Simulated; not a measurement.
## Electronic structure of Zr8BO16 (cell charge +3, with a compensating background) (cell with a defect) in real space

Input file:

```
crystal:
  lattice:
    - [-4.2511892966, 0.0, -5.2149190201]
    - [5.128220385, 5.2112696573, -0.0073855488]
    - [5.128220385, -5.2112696573, -0.0073855488]
  atoms:
    - { symbol: Zr, position: [0.1867202862, 0.4108363333, 0.454997322] }
    - { symbol: Zr, position: [0.2118049657, 0.9489096079, 0.9843502435] }
    - { symbol: Zr, position: [0.7238600392, 0.4904922877, 0.9524714836] }
    - { symbol: Zr, position: [0.7096390879, 0.9842694327, 0.442529831] }
    - { symbol: Zr, position: [0.3013314808, 0.0240810722, 0.55270042] }
    - { symbol: Zr, position: [0.2958064347, 0.5148963095, 0.070051879] }
    - { symbol: Zr, position: [0.7845361124, 0.0482765457, 0.0006646619] }
    - { symbol: Zr, position: [0.784407227, 0.5483725934, 0.5155641452] }
    - { symbol: O, position: [0.2049084927, 0.698994838, 0.5767092127] }
    - { symbol: O, position: [0.1654107678, 0.2023679937, 0.0289329737] }
    - { symbol: O, position: [0.6730961847, 0.0547204119, 0.6919827586] }
    - { symbol: O, position: [0.6715723495, 0.5399412155, 0.2011837343] }
    - { symbol: O, position: [0.9857776238, 0.3978168507, 0.1396792786] }
    - { symbol: O, position: [0.9843980987, 0.8851761666, 0.6259697844] }
    - { symbol: O, position: [0.5107943889, 0.3603543536, 0.605464603] }
    - { symbol: O, position: [0.5147358866, 0.8593682842, 0.1008936641] }
    - { symbol: O, position: [0.4833891685, 0.1468489885, 0.8930171341] }
    - { symbol: O, position: [0.4797529432, 0.6324169032, 0.397306628] }
    - { symbol: O, position: [0.014604256, 0.0936520176, 0.3511528564] }
    - { symbol: O, position: [0.0219951134, 0.5990190952, 0.8611525211] }
    - { symbol: O, position: [0.3682376489, 0.5182012126, 0.8028869658] }
    - { symbol: O, position: [0.3346371055, 0.9548562229, 0.3003131264] }
    - { symbol: O, position: [0.8387226148, 0.8027945089, 0.9512895238] }
    - { symbol: O, position: [0.8509848925, 0.3058926289, 0.464806247] }
    - { symbol: B, position: [0.3797852066, 0.7087758925, 0.7673288218] }
  host:
    lattice:
      - [5.128220385, 0.0, -0.0073855488]
      - [0.0, 5.2112696573, 0.0]
      - [-0.8770310884, 0.0, 5.2223045689]
    atoms:
      - { symbol: Zr, position: [0.7228105562, 0.956759471, 0.7906139656] }
      - { symbol: Zr, position: [0.7228105562, 0.543240529, 0.2906139656] }
      - { symbol: Zr, position: [0.2771894438, 0.456759471, 0.7093860344] }
      - { symbol: Zr, position: [0.2771894438, 0.043240529, 0.2093860344] }
      - { symbol: O, position: [0.0700315847, 0.1634255215, 0.8412436005] }
      - { symbol: O, position: [0.0700315847, 0.3365744785, 0.3412436005] }
      - { symbol: O, position: [0.5513872823, 0.2577276876, 0.0203395976] }
      - { symbol: O, position: [0.4486127177, 0.7577276876, 0.4796604024] }
      - { symbol: O, position: [0.5513872823, 0.2422723124, 0.5203395976] }
      - { symbol: O, position: [0.4486127177, 0.7422723124, 0.9796604024] }
      - { symbol: O, position: [0.9299684153, 0.6634255215, 0.6587563995] }
      - { symbol: O, position: [0.9299684153, 0.8365744785, 0.1587563995] }
total_charge: 3
basis:
  ecutwfc: 420
  xc_grid: 2
kpoints:
  mp_grid: { grid: [2, 2, 2], shift: [0.5, 0.5, 0.5] }
hamiltonian:
  xc: pbesol
scf:
  occupations: { method: gaussian, width: 0.01 }
output:
  forces: true
  stress: false
  eigenvalues: true
  charged_corrections:
    defect_position: [0.5, 0.75, 0.75]
    epsilon: [[23.2166, 0.0, 1.1987], [0.0, 21.3868, 0.0], [1.1987, 0.0, 17.0429]]
  write_density: true
  write_potential: true
  elf: true
  volumetric_format: npy
relax:
  adjacent_minimum: "off"
  f_tol: 0.025
  max_steps: 45
```

Command:

```sh
dft run input.yaml --threads 4 --pin off --max-ram 10240MiB --backend cpu --events-out ev --progress --plain --runs-dir out
```

The fields are those of the run's last geometry, not of the input's.

Theory: DFT PBEsol, scalar-relativistic, plane waves, PAW.

Core electrons are frozen (PAW), and the valence fields are smoothed inside the atomic spheres.

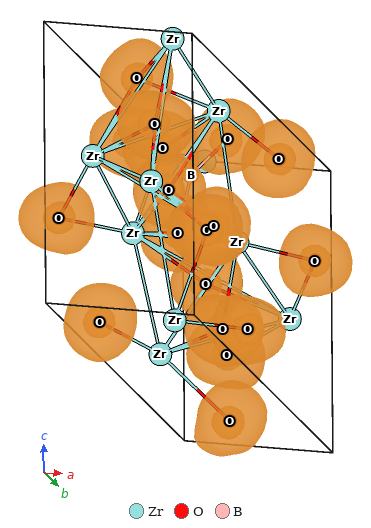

Figure 1. Isosurface of the ELF at 0.7 (orange), seen at an oblique angle. Core shells and regions of very low density are left out. Sticks mark near contacts.

Q: Describe the localisation domains.

A: At this value the surface marks out three regions on O in which the atom's valence shell and bonds are merged and 13 regions wrapped around O (the valence shell of each), counted in one cell of 25 atoms. Any copies at cell faces, edges or corners count once. Profiles from the grid: B–O (1.37 Å): the ELF peaks at about 0.85 between the atoms: a short, strongly polar bond. Zr–O (1.95 Å): the ELF peaks at about 0.80 in the valence shell of O, 0.6 Å from its nucleus, and drops to about 0.30 between the two atoms; no localised pair shows between them.

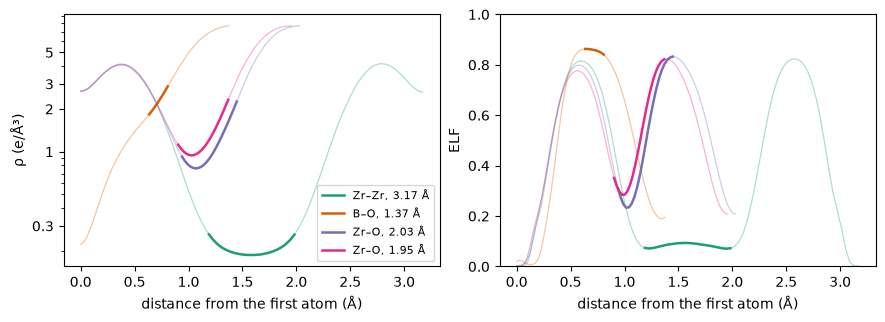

Figure 2. Valence electron density and electron localisation function along straight lines between neighbouring atoms. Thin, pale parts lie inside the atomic spheres.

Q: What can be read from the curves?

A: Zr–Zr (3.17 Å): ρ at the midpoint is about 0.19 e/Å³; the ELF is about 0.10 at the midpoint; no shared electron pair shows on this line.
B–O (1.37 Å): ρ is about 2.1 e/Å³ halfway; the ELF peaks at about 0.85 between the atoms (a polar covalent bond).
Zr–O (2.03 Å): ρ is about 0.79 e/Å³ halfway; the ELF peaks at about 0.85 in the valence shell of O, 0.6 Å from its nucleus, and drops to about 0.25 between the two atoms: no localised pair shows between them.
Zr–O (1.95 Å): ρ at the midpoint is about 0.97 e/Å³; the ELF peaks at about 0.80 in the valence shell of O, 0.6 Å from its nucleus, and drops to about 0.30 between the two atoms; no localised pair shows between them.

Q: Metal or insulator at this level of theory?

A: It is gapped, with a Kohn–Sham gap of 3.9 eV on the k-point mesh (the band edges may lie off the mesh, which would make the gap smaller).

Run time: the PBEsol relaxation behind this (25 atoms in its input) took 27 s on 4 threads of Intel Xeon 6975P-C (Granite Rapids), with a peak memory of 1 GiB. The machine was shared, and the program was a development build.
